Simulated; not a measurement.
**Mending a single-point calculation on MoTe$_{2}$**

System: MoTe$_{2}$ (Pm, 6 atoms in the cell).
Method of run A: DFT, PBE, dispersion d3bj, plane waves, PAW, no spin polarisation.

The structure derives from an entry of the Crystallography Open Database. The run did not end well. Text and figures count atoms from 1; the logs count them from 0 in places.

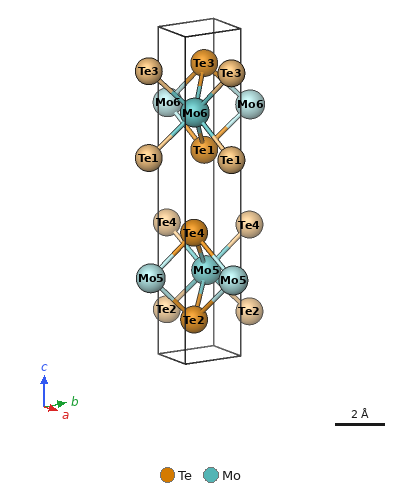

The structure (ball-and-stick view of the cell of the calculation, seen slightly off an axis; neighbours outside the cell are drawn fainter; atoms are numbered from 1 in the order of the input). An atom can appear more than once, as a periodic image.

### The input, run A
```yaml
crystal:
  lattice:
    - [3.4964011499, 0.0, 0.0]
    - [-1.748200575, 3.0279722176, 0.0]
    - [0.0, 0.0, 13.7008448523]
  atoms:
    - { symbol: Te, position: [0.3333058149, 0.6666465218, 0.6173401525] }
    - { symbol: Te, position: [0.655932536, 0.3254754043, 0.1173401525] }
    - { symbol: Te, position: [0.3333058149, 0.6666465218, 0.8826598475] }
    - { symbol: Te, position: [0.655932536, 0.3254754043, 0.3826598475] }
    - { symbol: Mo, position: [0.3620434133, 0.6876839039, 0.25] }
    - { symbol: Mo, position: [0.6665795449, 0.3332695558, 0.75] }
basis:
  ecutwfc: 420
kpoints:
  mp_grid: { grid: [12, 12, 2] }
hamiltonian:
  xc: pbe
  dispersion: d3bj
scf:
  occupations: { method: gaussian, width: 0.05 }
  max_iter: 5
output:
  forces: true
  eigenvalues: true
  stress: true
```

Command:
```bash
dft run input.yaml --threads 2 --pin off --max-ram 5120MiB --backend cpu --events-out ev --progress --plain --runs-dir out
```

Hardware: 2 threads of Intel Xeon @ 2.50GHz (Skylake/Cascade Lake), 192 GiB of memory available, shared host.

### Output, shortened to warnings, some set-up lines, iterations and results (run A)
```
Error: did not converge after 5 iterations: dr2 = 3.92e-5 (threshold 1.00e-7), under the density mixer `msr1`, which `scf.mixing.algorithm: auto` chose by the deck's other keys (type `scf.mixing.algorithm: msr1` to keep it); raise `scf.max_iter`, which need not help a stalled SCF, or adjust the mixing (`scf.mixing`) or, under a smearing, its width (`scf.occupations.width`, in either direction: …
Basis set: ecut = 420 eV, 2835 PW (Γ), exchange–correlation on 48×48×192 points (8 copies of the dense FFT grid, shifted against one another)
Symmetry: 2 space group operations
k-points: 148 of 288 (time reversal used)
Initial density: superposition of atomic densities (neutral atoms: chi_scale 0, normalization atom), corrected by the library's trained network
[...]
SCF iter   1: F=—  HF=-37836.522211 eV  |F-HF|=—  |Δ(HF+E_count)|=         —  Δρ=4.32e-3  dr2=1.17e-2  ethr=1.77e-3  ⟨swp⟩=7.6  Hψ=32526  notcnv=0  defer=2
SCF iter   2: F=—  HF=-37836.529671 eV  |F-HF|=—  |Δ(HF+E_count)|=   7.46e-3  Δρ=2.56e-3  dr2=3.86e-3  ethr=1.28e-5  ⟨swp⟩=2.0  Hψ=12467  notcnv=0  defer=91
SCF iter   3: F=—  HF=-37836.532613 eV  |F-HF|=—  |Δ(HF+E_count)|=   2.94e-3  Δρ=1.28e-3  dr2=1.55e-3  ethr=4.19e-6  ⟨swp⟩=5.9  Hψ=43264  notcnv=0
SCF iter   4: F=—  HF=-37836.533571 eV  |F-HF|=—  |Δ(HF+E_count)|=   9.59e-4  Δρ=1.38e-4  dr2=5.28e-5  ethr=1.69e-6  ⟨swp⟩=5.0  Hψ=40366  notcnv=0
SCF iter   5: F=—  HF=-37836.533601 eV  |F-HF|=—  |Δ(HF+E_count)|=   2.92e-5  Δρ=1.03e-4  dr2=3.92e-5  ethr=5.74e-8  ⟨swp⟩=8.0  Hψ=36604  notcnv=0
automatic band count: iteration 5 solves 56 bands in place of 55: the SCF can't look for a level among the bands left out, or has no iteration left to take one in, so it keeps every band
[...]
```

What should be changed in this input?

Answer. This input holds a deliberate fault: too few SCF iterations. The cap is below what the field needs. The run did not converge: “did not converge after 5 iterations: dr2 = 3.92e-5 (threshold 1.00e-7), under the density mixer `msr1`, which `scf.mixing.algorithm: auto` chose by the deck's other keys (type `scf.mixing.algorithm: msr1` to keep it) …” Its last values aren't those of a finished run. Likely cause: The residual was still falling when the limit of 5 iterations cut the run off.

A run of the same system that converges differs from this input as follows (lines with − go, lines with + come):
```diff
-  max_iter: 5
```

### Output, shortened to warnings, some set-up lines, iterations and results (run B)
```
Basis set: ecut = 420 eV, 2835 PW (Γ), exchange–correlation on 48×48×192 points (8 copies of the dense FFT grid, shifted against one another)
Symmetry: 2 space group operations
k-points: 148 of 288 (time reversal used)
Initial density: superposition of atomic densities (neutral atoms: chi_scale 0, normalization atom), corrected by the library's trained network
[...]
SCF iter   1: F=—  HF=-37836.522211 eV  |F-HF|=—  |Δ(HF+E_count)|=         —  Δρ=4.32e-3  dr2=1.17e-2  ethr=1.77e-3  ⟨swp⟩=7.6  Hψ=32526  notcnv=0  defer=2
SCF iter   2: F=—  HF=-37836.529671 eV  |F-HF|=—  |Δ(HF+E_count)|=   7.46e-3  Δρ=2.56e-3  dr2=3.86e-3  ethr=1.28e-5  ⟨swp⟩=2.0  Hψ=12467  notcnv=0  defer=91
SCF iter   3: F=—  HF=-37836.532610 eV  |F-HF|=—  |Δ(HF+E_count)|=   2.94e-3  Δρ=1.28e-3  dr2=1.55e-3  ethr=4.19e-6  ⟨swp⟩=2.0  Hψ=9811  notcnv=0  defer=39
SCF iter   4: F=—  HF=-37836.533568 eV  |F-HF|=—  |Δ(HF+E_count)|=   9.59e-4  Δρ=1.38e-4  dr2=5.28e-5  ethr=1.69e-6  ⟨swp⟩=2.0  Hψ=10165  notcnv=0  defer=39
SCF iter   5: F=—  HF=-37836.533601 eV  |F-HF|=—  |Δ(HF+E_count)|=   3.24e-5  Δρ=1.02e-4  dr2=3.87e-5  ethr=5.74e-8  ⟨swp⟩=2.0  Hψ=9983  notcnv=0  defer=39
SCF iter   6: F=—  HF=-37836.533603 eV  |F-HF|=—  |Δ(HF+E_count)|=   2.66e-6  Δρ=3.51e-5  dr2=2.40e-6  ethr=4.20e-8  ⟨swp⟩=2.0  Hψ=8393  notcnv=0  defer=39
SCF iter   7: F=—  HF=-37836.533605 eV  |F-HF|=—  |Δ(HF+E_count)|=   2.21e-6  Δρ=1.37e-5  dr2=4.20e-7  ethr=2.61e-9  ⟨swp⟩=2.0  Hψ=10324  notcnv=0  defer=39
SCF iter   8: F=-37836.533606 eV  HF=-37836.533606 eV  |F-HF|=8.88e-10  |Δ(HF+E_count)|=   3.63e-7  Δρ=3.98e-6  dr2=4.49e-8  ethr=1.09e-10  ⟨swp⟩=10.1  Hψ=32751  notcnv=0
SCF 1 converged in 8 iterations: F = -37836.533606 eV  dr2 = 4.49e-8
SCF converged after 8 iterations
Free energy (F): -37836.533606 eV
Harris-Foulkes:  -37836.533606 eV  (|F-HF|=8.88e-10)
Internal energy: -37836.533606 eV  (E = F + TS)
E sigma→0 (E₀):  -37836.533606 eV
Fermi energy:    13.410101 eV
--- Per-component energies (eV) ---
  E_band       = -1093.328357
  E_kinetic    = 1611.055016
  E_local      = -6942.952081  (includes V_loc(G=0)·N_el)
  E_nonlocal   = -952.536207
  E_hartree    = 3939.892360
  E_xc         = -866.765930
  E_vxc        = -878.315190  (∫ρ·V_xc dr)
  E_paw        = -25053.960549  (= ΣΔE_a)
  E_vpaw       = -1810.363252  (= ΣTr[D̂ρ^β])
  E_aug_tail   = -0.000595  (compensation charges beyond the density's cutoff)
  E_ewald      = -9567.940727
  E_disp       = -3.324894  (pairwise vdW)
  E_smearing   = -0.000000  (= −TS)
  E_closure    = -0.000000  (closes the sum)
  Σ components = -37836.533606   (vs F -37836.533606, Δ=0.00e0)
--- Forces (eV/Å), atoms counted from 1 ---
  atom   1  Te     0.00054685     0.00140373     0.00359080
  atom   2  Te     0.56467778     0.60609881    -0.11897984
  atom   3  Te     0.00054685     0.00140373    -0.00359080
  atom   4  Te     0.56467778     0.60609881     0.11897984
  atom   5  Mo    -1.13465333    -1.21903518     0.00000000
  atom   6  Mo     0.00420015     0.00402399     0.00000000
  max |Σ_I F_I| component: 6.11e-6 eV/Å
--- Stress (GPa, compression-positive) ---
       -0.560375      -0.703480       0.000000
       -0.703480       0.803895       0.000000
        0.000000       0.000000       0.441945
  P = ⅓ Tr σ = 0.2285 GPa (2.285 kbar)
```

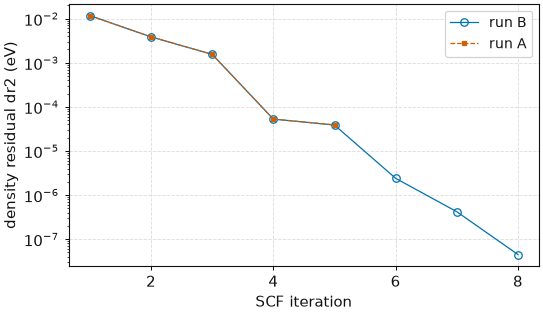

Convergence of the two runs: density residual dr2 against the SCF iteration. Run B takes 8 iterations in all, and run A stops after 5.

### The two runs side by side

```csv
quantity,run A,run B
outcome,not converged,converged
free energy per atom (eV),–,−6306.0889
gap on the mesh (eV),–,0.65
pressure (GPa),–,0.23
volume per atom (Å³),–,24.18
largest force (eV/Å),–,1.665
SCF iterations,–,8
irreducible k-points,–,148
plane waves at Γ,–,2835
wall time (shared host),54 s,56 s
```
